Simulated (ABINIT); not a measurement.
## Oneshot calculation, with input and output: MoS2 (part 3 of 4)

MoS2 (3 atoms in the cell); Kohn-Sham DFT of a periodic cell, LDA, HGH LDA semicore, no spin polarisation (ABINIT 10.8.3); cutoff 1224.51 eV, 6×6×1 k-mesh, fixed occupations. The structure derives from a Materials Project entry.

Geometry of the input (Å; fractional positions):
```
3.1841  0.0000  0.0000
-1.5921  2.7575  0.0000
0.0000  0.0000  17.3346
Mo 0.0000  0.0000  0.0000
S  0.3333  0.6667  0.9105
S  0.3333  0.6667  0.0895
```

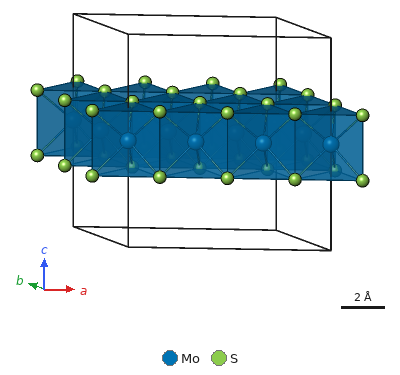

Figure 1. The input geometry (polyhedral view of the 3 × 2 repeat of the cell, with the vacuum cut short, seen slightly off an axis; polyhedra are completed across the faces of the cell). An atom can appear more than once, as a periodic image.

Output, continued
```
--- !SelfEnergy_ee
iteration_state: {dtset: 3, }
kpoint     : [   0.167,    0.000,    0.000, ]
spin       : 1
KS_gap     :    2.589
QP_gap     :    3.976
Delta_QP_KS:    1.387
data: !SigmaeeData |
     Band     E_DFT   <VxcDFT>   E(N-1)  <Hhartree>   SigX  SigC[E(N-1)]    Z     dSigC/dE  Sig[E(N)]  DeltaE  E(N)_pert E(N)_diago
        1   -61.650   -24.038   -61.650   -56.266   -10.061     0.000     1.000     0.000   -10.061    -4.677   -66.327   -66.327
        2   -36.142   -22.498   -36.142   -31.073    -8.312     0.000     1.000     0.000    -8.312    -3.243   -39.385   -39.385
        3   -36.039   -22.611   -36.039   -30.949    -8.303     0.000     1.000     0.000    -8.303    -3.213   -39.252   -39.252
        4   -35.964   -22.684   -35.964   -30.858    -8.304     0.000     1.000     0.000    -8.304    -3.198   -39.162   -39.162
        5   -15.182   -13.712   -15.182   -12.139    -5.448     0.000     1.000     0.000    -5.448    -2.406   -17.587   -17.587
        6   -14.058   -13.886   -14.058   -10.989    -5.406     0.000     1.000     0.000    -5.406    -2.337   -16.395   -16.395
        7    -6.736   -13.199    -6.736    -3.768    -4.380     0.000     1.000     0.000    -4.380    -1.412    -8.148    -8.148
        8    -4.923   -14.548    -4.923    -1.631    -4.439     0.000     1.000     0.000    -4.439    -1.148    -6.070    -6.070
        9    -4.429   -14.241    -4.429    -1.205    -4.327     0.000     1.000     0.000    -4.327    -1.102    -5.531    -5.531
       10    -3.764   -15.525    -3.764    -0.242    -4.522     0.000     1.000     0.000    -4.522    -1.000    -4.764    -4.764
       11    -3.596   -15.695    -3.596    -0.037    -4.484     0.000     1.000     0.000    -4.484    -0.925    -4.520    -4.520
       12    -2.547   -13.146    -2.547     0.374    -3.988     0.000     1.000     0.000    -3.988    -1.066    -3.614    -3.614
       13    -1.768   -15.588    -1.768     1.784    -4.208     0.000     1.000     0.000    -4.208    -0.656    -2.424    -2.424
       14     0.821   -14.809     0.821     4.187    -2.635     0.000     1.000     0.000    -2.635     0.731     1.552     1.552
       15     1.055   -15.660     1.055     4.621    -2.737     0.000     1.000     0.000    -2.737     0.829     1.884     1.844
       16     1.160   -15.610     1.160     4.672    -2.828     0.000     1.000     0.000    -2.828     0.683     1.844     1.884
       17     1.878   -15.917     1.878     5.460    -2.769     0.000     1.000     0.000    -2.769     0.813     2.691     2.691
       18     4.648    -3.425     4.648     5.446    -0.364     0.000     1.000     0.000    -0.364     0.434     5.082     5.082
       19     4.909    -2.955     4.909     5.599    -0.261     0.000     1.000     0.000    -0.261     0.430     5.338     5.338
       20     5.804    -4.289     5.804     6.802    -0.533     0.000     1.000     0.000    -0.533     0.465     6.269     6.269
       21     6.422    -9.575     6.422     8.585    -1.253     0.000     1.000     0.000    -1.253     0.910     7.332     7.332
...

--- !SelfEnergy_ee
iteration_state: {dtset: 3, }
kpoint     : [   0.333,    0.000,    0.000, ]
spin       : 1
KS_gap     :    3.209
QP_gap     :    4.688
Delta_QP_KS:    1.479
data: !SigmaeeData |
     Band     E_DFT   <VxcDFT>   E(N-1)  <Hhartree>   SigX  SigC[E(N-1)]    Z     dSigC/dE  Sig[E(N)]  DeltaE  E(N)_pert E(N)_diago
        1   -61.631   -24.054   -61.631   -56.244   -10.061     0.000     1.000     0.000   -10.061    -4.674   -66.305   -66.305
        2   -36.229   -22.438   -36.229   -31.176    -8.302     0.000     1.000     0.000    -8.302    -3.249   -39.478   -39.478
        3   -36.103   -22.541   -36.103   -31.025    -8.313     0.000     1.000     0.000    -8.313    -3.235   -39.338   -39.338
        4   -36.008   -22.647   -36.008   -30.910    -8.305     0.000     1.000     0.000    -8.305    -3.207   -39.215   -39.215
        5   -14.257   -14.073   -14.257   -11.141    -5.448     0.000     1.000     0.000    -5.448    -2.331   -16.589   -16.589
        6   -13.694   -14.125   -13.694   -10.567    -5.430     0.000     1.000     0.000    -5.430    -2.304   -15.998   -15.998
        7    -6.789   -13.551    -6.789    -3.731    -4.442     0.000     1.000     0.000    -4.442    -1.384    -8.172    -8.172
        8    -5.693   -13.521    -5.693    -2.652    -4.319     0.000     1.000     0.000    -4.319    -1.278    -6.971    -6.971
        9    -5.408   -13.297    -5.408    -2.448    -4.291     0.000     1.000     0.000    -4.291    -1.330    -6.739    -6.739
       10    -4.392   -15.342    -4.392    -0.915    -4.536     0.000     1.000     0.000    -4.536    -1.060    -5.452    -5.452
       11    -3.069   -13.320    -3.069    -0.109    -4.104     0.000     1.000     0.000    -4.104    -1.145    -4.214    -4.214
       12    -2.900   -14.842    -2.900     0.431    -4.326     0.000     1.000     0.000    -4.326    -0.995    -3.895    -3.895
       13    -2.482   -15.173    -2.482     0.975    -4.167     0.000     1.000     0.000    -4.167    -0.709    -3.191    -3.191
       14     0.727   -16.924     0.727     4.582    -3.086     0.000     1.000     0.000    -3.086     0.770     1.497     1.497
       15     0.855   -16.041     0.855     4.529    -2.846     0.000     1.000     0.000    -2.846     0.828     1.683     1.683
       16     1.875   -15.418     1.875     5.400    -2.590     0.000     1.000     0.000    -2.590     0.935     2.810     2.810
       17     2.638   -16.338     2.638     6.318    -2.759     0.000     1.000     0.000    -2.759     0.920     3.558     3.558
       18     5.716    -6.698     5.716     7.304    -0.768     0.000     1.000     0.000    -0.768     0.820     6.536     6.536
       19     6.050    -5.899     6.050     7.439    -0.630     0.000     1.000     0.000    -0.630     0.758     6.808     6.808
       20     6.302   -11.206     6.302     8.875    -1.440     0.000     1.000     0.000    -1.440     1.132     7.435     7.435
       21     7.043    -8.581     7.043     8.990    -1.065     0.000     1.000     0.000    -1.065     0.881     7.924     7.924
...

--- !SelfEnergy_ee
iteration_state: {dtset: 3, }
kpoint     : [   0.500,    0.000,    0.000, ]
spin       : 1
KS_gap     :    2.875
QP_gap     :    4.511
Delta_QP_KS:    1.636
data: !SigmaeeData |
     Band     E_DFT   <VxcDFT>   E(N-1)  <Hhartree>   SigX  SigC[E(N-1)]    Z     dSigC/dE  Sig[E(N)]  DeltaE  E(N)_pert E(N)_diago
        1   -61.621   -24.062   -61.621   -56.233   -10.061     0.000     1.000     0.000   -10.061    -4.672   -66.293   -66.293
        2   -36.322   -22.356   -36.322   -31.286    -8.303     0.000     1.000     0.000    -8.303    -3.267   -39.589   -39.589
        3   -36.084   -22.563   -36.084   -31.001    -8.314     0.000     1.000     0.000    -8.314    -3.231   -39.315   -39.315
        4   -36.030   -22.629   -36.030   -30.935    -8.306     0.000     1.000     0.000    -8.306    -3.212   -39.241   -39.241
        5   -13.689   -14.370   -13.689   -10.511    -5.466     0.000     1.000     0.000    -5.466    -2.289   -15.977   -15.977
        6   -13.481   -14.292   -13.481   -10.315    -5.451     0.000     1.000     0.000    -5.451    -2.285   -15.766   -15.766
        7    -7.313   -12.772    -7.313    -4.444    -4.340     0.000     1.000     0.000    -4.340    -1.471    -8.784    -8.784
        8    -6.295   -13.007    -6.295    -3.384    -4.282     0.000     1.000     0.000    -4.282    -1.371    -7.666    -7.666
        9    -5.576   -14.075    -5.576    -2.417    -4.471     0.000     1.000     0.000    -4.471    -1.312    -6.888    -6.888
       10    -4.709   -15.230    -4.709    -1.259    -4.567     0.000     1.000     0.000    -4.567    -1.116    -5.825    -5.825
       11    -3.315   -13.744    -3.315    -0.250    -4.236     0.000     1.000     0.000    -4.236    -1.171    -4.486    -4.486
       12    -2.487   -14.097    -2.487     0.645    -4.160     0.000     1.000     0.000    -4.160    -1.028    -3.515    -3.515
       13    -2.137   -14.390    -2.137     1.110    -4.000     0.000     1.000     0.000    -4.000    -0.753    -2.891    -2.891
       14     0.737   -18.309     0.737     4.942    -3.322     0.000     1.000     0.000    -3.322     0.883     1.620     1.620
       15     1.261   -17.754     1.261     5.333    -3.133     0.000     1.000     0.000    -3.133     0.940     2.200     2.200
       16     2.361   -14.840     2.361     5.750    -2.402     0.000     1.000     0.000    -2.402     0.987     3.348     3.348
       17     2.867   -16.372     2.867     6.556    -2.739     0.000     1.000     0.000    -2.739     0.950     3.818     3.818
       18     4.517   -11.319     4.517     7.164    -1.500     0.000     1.000     0.000    -1.500     1.146     5.664     5.664
       19     6.275   -11.096     6.275     8.817    -1.433     0.000     1.000     0.000    -1.433     1.109     7.384     7.384
       20     6.652   -10.346     6.652     9.041    -1.251     0.000     1.000     0.000    -1.251     1.138     7.790     7.790
       21     7.441    -9.060     7.441     9.586    -1.084     0.000     1.000     0.000    -1.084     1.061     8.501     8.501
...

--- !SelfEnergy_ee
iteration_state: {dtset: 3, }
kpoint     : [   0.167,    0.167,    0.000, ]
spin       : 1
KS_gap     :    2.743
QP_gap     :    4.180
Delta_QP_KS:    1.438
data: !SigmaeeData |
     Band     E_DFT   <VxcDFT>   E(N-1)  <Hhartree>   SigX  SigC[E(N-1)]    Z     dSigC/dE  Sig[E(N)]  DeltaE  E(N)_pert E(N)_diago
        1   -61.636   -24.050   -61.636   -56.250   -10.061     0.000     1.000     0.000   -10.061    -4.675   -66.310   -66.310
        2   -36.164   -22.497   -36.164   -31.098    -8.302     0.000     1.000     0.000    -8.302    -3.237   -39.401   -39.401
        3   -36.113   -22.530   -36.113   -31.037    -8.313     0.000     1.000     0.000    -8.313    -3.237   -39.350   -39.350
        4   -36.015   -22.639   -36.015   -30.919    -8.305     0.000     1.000     0.000    -8.305    -3.208   -39.224   -39.224
        5   -14.512   -13.962   -14.512   -11.419    -5.444     0.000     1.000     0.000    -5.444    -2.351   -16.863   -16.863
        6   -13.788   -14.056   -13.788   -10.679    -5.422     0.000     1.000     0.000    -5.422    -2.313   -16.101   -16.101
        7    -6.476   -13.768    -6.476    -3.369    -4.452     0.000     1.000     0.000    -4.452    -1.345    -7.821    -7.821
        8    -5.341   -13.313    -5.341    -2.368    -4.273     0.000     1.000     0.000    -4.273    -1.300    -6.641    -6.641
        9    -5.202   -14.092    -5.202    -2.020    -4.366     0.000     1.000     0.000    -4.366    -1.185    -6.386    -6.386
       10    -4.697   -14.551    -4.697    -1.408    -4.428     0.000     1.000     0.000    -4.428    -1.139    -5.836    -5.836
       11    -3.504   -14.457    -3.504    -0.254    -4.282     0.000     1.000     0.000    -4.282    -1.032    -4.536    -4.536
       12    -2.497   -13.439    -2.497     0.476    -4.090     0.000     1.000     0.000    -4.090    -1.117    -3.614    -3.614
       13    -2.295   -15.978    -2.295     1.348    -4.349     0.000     1.000     0.000    -4.349    -0.706    -3.001    -3.001
       14     0.447   -15.177     0.447     3.914    -2.735     0.000     1.000     0.000    -2.735     0.732     1.179     1.179
       15     0.995   -16.650     0.995     4.793    -2.977     0.000     1.000     0.000    -2.977     0.821     1.816     1.816
       16     1.143   -15.834     1.143     4.771    -2.717     0.000     1.000     0.000    -2.717     0.911     2.055     2.055
       17     2.715   -16.253     2.715     6.388    -2.721     0.000     1.000     0.000    -2.721     0.952     3.667     3.667
       18     5.605    -3.828     5.605     6.509    -0.388     0.000     1.000     0.000    -0.388     0.516     6.121     6.121
       19     5.841    -3.729     5.841     6.722    -0.347     0.000     1.000     0.000    -0.347     0.534     6.375     6.375
       20     6.871    -2.318     6.871     7.424    -0.253     0.000     1.000     0.000    -0.253     0.300     7.171     7.171
       21     7.379   -12.755     7.379    10.290    -1.639     0.000     1.000     0.000    -1.639     1.272     8.651     8.651
...

--- !SelfEnergy_ee
iteration_state: {dtset: 3, }
kpoint     : [   0.333,    0.167,    0.000, ]
spin       : 1
KS_gap     :    2.742
QP_gap     :    4.156
Delta_QP_KS:    1.414
data: !SigmaeeData |
     Band     E_DFT   <VxcDFT>   E(N-1)  <Hhartree>   SigX  SigC[E(N-1)]    Z     dSigC/dE  Sig[E(N)]  DeltaE  E(N)_pert E(N)_diago
        1   -61.621   -24.062   -61.621   -56.233   -10.061     0.000     1.000     0.000   -10.061    -4.672   -66.293   -66.293
        2   -36.274   -22.399   -36.274   -31.230    -8.302     0.000     1.000     0.000    -8.302    -3.257   -39.531   -39.531
        3   -36.084   -22.563   -36.084   -31.001    -8.314     0.000     1.000     0.000    -8.314    -3.231   -39.315   -39.315
        4   -36.079   -22.582   -36.079   -30.995    -8.305     0.000     1.000     0.000    -8.305    -3.221   -39.300   -39.300
        5   -13.710   -14.344   -13.710   -10.538    -5.461     0.000     1.000     0.000    -5.461    -2.289   -15.999   -15.999
        6   -13.464   -14.292   -13.464   -10.298    -5.450     0.000     1.000     0.000    -5.450    -2.285   -15.749   -15.749
        7    -6.853   -13.059    -6.853    -3.915    -4.349     0.000     1.000     0.000    -4.349    -1.411    -8.265    -8.265
        8    -6.421   -13.691    -6.421    -3.335    -4.418     0.000     1.000     0.000    -4.418    -1.332    -7.753    -7.753
        9    -5.331   -13.816    -5.331    -2.246    -4.401     0.000     1.000     0.000    -4.401    -1.316    -6.647    -6.647
       10    -4.714   -14.063    -4.714    -1.551    -4.358     0.000     1.000     0.000    -4.358    -1.194    -5.908    -5.908
       11    -3.875   -13.396    -3.875    -0.889    -4.097     0.000     1.000     0.000    -4.097    -1.111    -4.986    -4.986
       12    -3.157   -13.811    -3.157    -0.086    -4.232     0.000     1.000     0.000    -4.232    -1.160    -4.317    -4.317
       13    -2.021   -15.737    -2.021     1.565    -4.231     0.000     1.000     0.000    -4.231    -0.644    -2.666    -2.666
       14     0.721   -17.095     0.721     4.632    -3.142     0.000     1.000     0.000    -3.142     0.769     1.490     1.490
       15     1.290   -17.558     1.290     5.319    -3.082     0.000     1.000     0.000    -3.082     0.946     2.237     2.237
       16     1.850   -15.601     1.850     5.409    -2.624     0.000     1.000     0.000    -2.624     0.936     2.785     2.785
       17     2.957   -16.153     2.957     6.633    -2.636     0.000     1.000     0.000    -2.636     1.040     3.997     3.997
       18     5.416   -11.303     5.416     8.048    -1.495     0.000     1.000     0.000    -1.495     1.137     6.554     6.554
       19     7.100    -8.617     7.100     9.086    -1.015     0.000     1.000     0.000    -1.015     0.971     8.071     8.071
       20     7.117    -7.724     7.117     8.941    -0.865     0.000     1.000     0.000    -0.865     0.958     8.075     8.075
       21     7.978    -9.814     7.978    10.214    -1.196     0.000     1.000     0.000    -1.196     1.040     9.018     9.018
...

--- !SelfEnergy_ee
iteration_state: {dtset: 3, }
kpoint     : [   0.333,    0.333,    0.000, ]
spin       : 1
KS_gap     :    1.670
QP_gap     :    2.862
Delta_QP_KS:    1.192
data: !SigmaeeData |
     Band     E_DFT   <VxcDFT>   E(N-1)  <Hhartree>   SigX  SigC[E(N-1)]    Z     dSigC/dE  Sig[E(N)]  DeltaE  E(N)_pert E(N)_diago
        1   -61.616   -24.066   -61.616   -56.227   -10.061     0.000     1.000     0.000   -10.061    -4.671   -66.288   -66.288
        2   -36.229   -22.441   -36.229   -31.175    -8.294     0.000     1.000     0.000    -8.294    -3.240   -39.469   -39.469
        3   -36.184   -22.486   -36.184   -31.120    -8.312     0.000     1.000     0.000    -8.312    -3.248   -39.432   -39.432
        4   -36.074   -22.574   -36.074   -30.989    -8.315     0.000     1.000     0.000    -8.315    -3.230   -39.304   -39.304
        5   -13.420   -14.504   -13.420   -10.215    -5.471     0.000     1.000     0.000    -5.471    -2.267   -15.686   -15.686
        6   -13.321   -14.397   -13.321   -10.131    -5.464     0.000     1.000     0.000    -5.464    -2.275   -15.596   -15.596
        7    -6.951   -13.817    -6.951    -3.827    -4.494     0.000     1.000     0.000    -4.494    -1.370    -8.321    -8.321
        8    -6.121   -13.237    -6.121    -3.140    -4.365     0.000     1.000     0.000    -4.365    -1.383    -7.505    -7.505
        9    -5.608   -12.628    -5.608    -2.788    -4.041     0.000     1.000     0.000    -4.041    -1.221    -6.829    -6.829
       10    -5.040   -14.011    -5.040    -1.929    -4.452     0.000     1.000     0.000    -4.452    -1.341    -6.381    -6.381
       11    -4.377   -12.917    -4.377    -1.501    -4.094     0.000     1.000     0.000    -4.094    -1.219    -5.595    -5.595
       12    -3.590   -14.409    -3.590    -0.373    -4.416     0.000     1.000     0.000    -4.416    -1.199    -4.789    -4.789
       13    -1.536   -16.280    -1.536     2.190    -4.216     0.000     1.000     0.000    -4.216    -0.490    -2.027    -2.027
       14     0.134   -17.404     0.134     4.125    -3.290     0.000     1.000     0.000    -3.290     0.702     0.835     0.835
       15     1.568   -15.097     1.568     5.022    -2.528     0.000     1.000     0.000    -2.528     0.926     2.494     2.494
       16     2.088   -17.274     2.088     6.029    -2.981     0.000     1.000     0.000    -2.981     0.960     3.048     3.048
       17     3.401   -17.422     3.401     7.369    -2.844     0.000     1.000     0.000    -2.844     1.124     4.526     4.526
       18     5.635   -11.858     5.635     8.356    -1.627     0.000     1.000     0.000    -1.627     1.094     6.729     6.729
       19     5.997   -10.632     5.997     8.494    -1.302     0.000     1.000     0.000    -1.302     1.194     7.192     7.192
       20     7.940    -8.237     7.940     9.927    -0.860     0.000     1.000     0.000    -0.860     1.127     9.067     9.067
       21     8.969    -9.889     8.969    11.219    -1.161     0.000     1.000     0.000    -1.161     1.089    10.058    10.058
...

 New Fermi energy :       -2.188726E-02 Ha ,   -5.955826E-01 eV
 New Exchange energy :    -2.794765E+00 Ha ,   -7.604943E+01 eV

 === QP Band Gaps ===
  >>>> For spin  1
   Minimum direct gap =   2.8621 [eV], located at k-point      :   0.3333  0.3333  0.0000
   Fundamental gap    =   2.8621 [eV], Top of valence bands at :   0.3333  0.3333  0.0000
                                       Bottom of conduction at :   0.3333  0.3333  0.0000

 writing QP data on file : runo_DS3_QPS

 Convergence of QP corrections
 >>>>> For spin  1 <<<<<

== END DATASET(S) ==============================================================
================================================================================
```

The ABINIT run behind this (3 atoms in its input) took 4.9 min (wall time) on one thread of Intel Xeon 6975P-C (Granite Rapids). The command was `abinit run.abi > log 2>&1`. The host was shared with other jobs.
